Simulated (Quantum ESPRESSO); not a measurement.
# Relaxation of cell and atoms, with input and output: NiPt

The run: relaxation of cell and atoms of NiPt (P4/mmm, 2 atoms in the cell). Method and program: Kohn-Sham DFT of a periodic cell, PBEsol with D3, GBRV 1.5 PBEsol, spin-polarised (Quantum ESPRESSO 7.5).

The structure derives from a Materials Project entry.

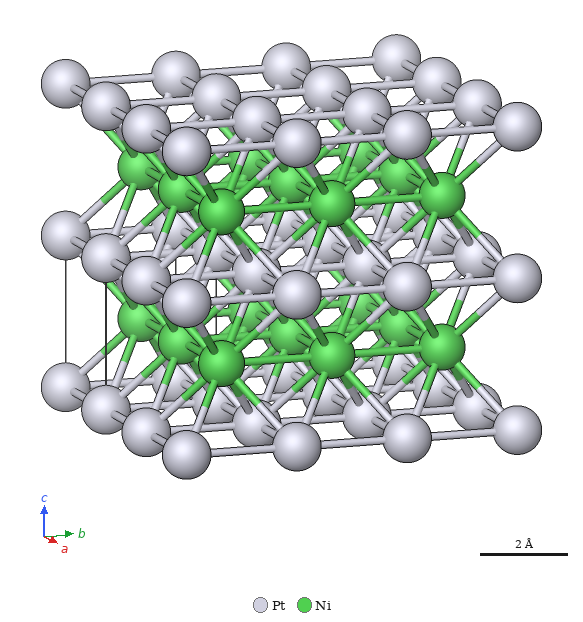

**Figure 1.** The input geometry (ball-and-stick view of the cell of the calculation, repeated 3 × 3 × 2, seen slightly off an axis). An atom can appear more than once, as a periodic image. Near neighbours in the periodic cell (some may lie outside the picture): Pt has 8 Ni at 2.62 Å and 4 Pt at 2.71 Å; Ni has 4 Ni at 2.71 Å and 8 Pt at 2.62 Å.

Summary

- outcome: converged
- space group (tolerance 0.01 Å): P4/mmm (123)
- electrons treated: 34
- free energy: −7533.7307 eV
- Fermi energy: 21.319 eV
- gap on the k-point mesh: none (metallic)
- net moment of the cell: 1.01 μB
- integrated absolute moment: 1.10 μB
- pressure: 0.09 GPa
- final volume: 25.20 Å³
- largest force (length of the vector) at the end: under 0.001 eV/Å
- final cell: a = 2.649 Å, b = 2.649 Å, c = 3.590 Å, α = 90.00°, β = 90.00°, γ = 90.00°
- hardware: 2 threads of Arm Neoverse V2, 24 GiB of memory available, shared host
- wall time: 10 min (CPU time 21 min)
- peak memory: 0.22 GiB

Remarks

Further notes kept with the run: negative rho. Points of doubt noted for this run: coarse mesh. Spin–orbit coupling is left out, which matters for Pt.

Input
```python
import numpy as np
from ase.calculators.espresso import Espresso, EspressoProfile
import spglib
from ase import Atoms
from ase.io import read

atoms = read('NiPt.cif')
cell, pos, num = spglib.standardize_cell((atoms.cell[:], atoms.get_scaled_positions(), atoms.numbers), to_primitive=True, symprec=1e-4)
atoms = Atoms(numbers=num, cell=cell, scaled_positions=pos, pbc=True)
start = {'Pt': 0.0, 'Ni': 1.0}
atoms.set_initial_magnetic_moments([start[e] for e in atoms.get_chemical_symbols()])

input_data = {
    'control': {'calculation': 'scf', 'prefix': 'pwscf', 'outdir': './tmp', 'tprnfor': True, 'tstress': True, 'disk_io': 'low'},
    'system': {'ecutwfc': 45.0, 'ecutrho': 360.0, 'nbnd': 28, 'occupations': 'smearing', 'smearing': 'fd', 'degauss': 0.00367493, 'nspin': 2, 'vdw_corr': 'grimme-d3', 'dftd3_version': 3},
    'electrons': {'conv_thr': 4e-10, 'electron_maxstep': 120, 'mixing_beta': 0.3},
}
pseudopotentials = {'Pt': 'pt_pbesol_v1.4.uspp.F.UPF', 'Ni': 'ni_pbesol_v1.4.uspp.F.UPF'}
profile = EspressoProfile(command='mpirun -n 2 pw.x -nk 2', pseudo_dir='pseudo')
dft = Espresso(profile=profile, input_data=input_data, pseudopotentials=pseudopotentials, kpts=(7, 7, 6), koffset=(0, 0, 0))
atoms.calc = dft

from ase.optimize import FIRE
from ase.filters import FrechetCellFilter
done = FIRE(FrechetCellFilter(atoms), trajectory='opt.traj').run(fmax=0.02, steps=30)
print('converged', done)
print('cell (A)', np.round(atoms.cell.cellpar(), 5))
print(f'energy {atoms.get_potential_energy():.8f} eV')
print('forces (eV/A)')
print(np.round(atoms.get_forces(), 6))
print('stress (eV/A^3, Voigt)')
print(np.round(atoms.get_stress(), 8))
print(f'Fermi level {dft.get_fermi_level():.4f} eV')
```

File NiPt.cif
```
data_NiPt
_cell_length_a 2.70993979
_cell_length_b 2.70993979
_cell_length_c 3.57832000
_cell_angle_alpha 90.00000000
_cell_angle_beta 90.00000000
_cell_angle_gamma 90.00000000
_space_group_name_H-M_alt 'P4/mmm'
_space_group_name_Hall '-P 4 2'
_space_group_IT_number 123
loop_
_space_group_symop_operation_xyz
'x,y,z'
'-x,-y,-z'
'-y,x,z'
'y,-x,-z'
'-x,-y,z'
'x,y,-z'
'y,-x,z'
'-y,x,-z'
'x,-y,-z'
'-x,y,z'
'-y,-x,-z'
'y,x,z'
'-x,y,-z'
'x,-y,z'
'y,x,-z'
'-y,-x,z'
loop_
_atom_site_label
_atom_site_type_symbol
_atom_site_symmetry_multiplicity
_atom_site_Wyckoff_symbol
_atom_site_fract_x
_atom_site_fract_y
_atom_site_fract_z
_atom_site_occupancy
Pt1 Pt 1 a 0.0000000000 0.0000000000 0.0000000000 1
Ni1 Ni 1 d 0.5000000000 0.5000000000 0.5000000000 1
```

Launch command:
```bash
OMP_NUM_THREADS=1 python run.py
```

Log
```
Step          Energy          fmax
FIRE:    0    -7533.692037        0.924066
FIRE:    1    -7533.709093        0.693715
FIRE:    2    -7533.725305        0.270999
FIRE:    3    -7533.722310        0.422295
FIRE:    4    -7533.723131        0.397294
FIRE:    5    -7533.724519        0.346572
FIRE:    6    -7533.726114        0.282955
FIRE:    7    -7533.727552        0.203116
FIRE:    8    -7533.728552        0.116270
FIRE:    9    -7533.728978        0.109474
FIRE:   10    -7533.728981        0.106487
FIRE:   11    -7533.729018        0.105768
FIRE:   12    -7533.729058        0.101819
FIRE:   13    -7533.729100        0.096371
FIRE:   14    -7533.729132        0.089647
FIRE:   15    -7533.729179        0.081625
FIRE:   16    -7533.729230        0.072737
FIRE:   17    -7533.729290        0.063596
FIRE:   18    -7533.729347        0.064517
FIRE:   19    -7533.729384        0.071044
FIRE:   20    -7533.729464        0.073032
FIRE:   21    -7533.729490        0.074780
FIRE:   22    -7533.729573        0.073358
FIRE:   23    -7533.729682        0.067203
FIRE:   24    -7533.729780        0.057900
FIRE:   25    -7533.729918        0.036315
FIRE:   26    -7533.730028        0.007750
converged True
cell (A) [ 2.64914  2.64914  3.59035 90.      90.      90.     ]
energy -7533.73002793 eV
forces (eV/A)
[[0. 0. 0.]
 [0. 0. 0.]]
stress (eV/A^3, Voigt)
[-0.00055824 -0.00055824 -0.00061517 -0.         -0.         -0.        ]
Fermi level 21.3190 eV
```

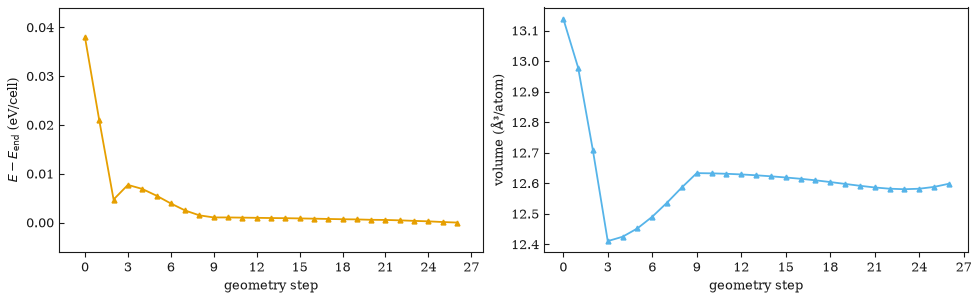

**Figure 2.** Progress of the relaxation, step by step (steps are counted from 0).

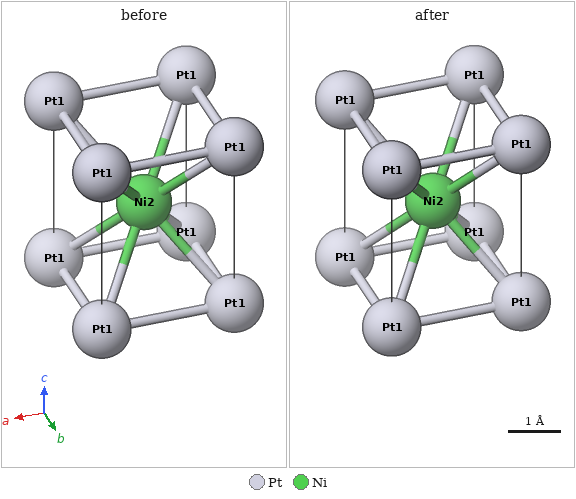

**Figure 3.** Before (left) and after (right) the relaxation, at one scale (ball-and-stick view of the cell of the calculation, seen at an oblique angle). No atom moves by more than 0.005 Å relative to the cell. Cell: a = b 2.710 → 2.649 Å (−2.2 %), c 3.578 → 3.590 Å (+0.3 %). Volume −4.1 %. Distances before and after: Pt1–Pt1 2.710 → 2.649 Å, Ni2–Ni2 2.710 → 2.649 Å, Pt1–Ni2 2.622 → 2.595 Å. The space group stays P4/mmm (No. 123). Over 26 geometry steps the energy falls by 38.0 meV per cell of the calculation. All forces vanish by symmetry, so only the cell relaxes. (Atoms are counted from 1 in the order of the input.)
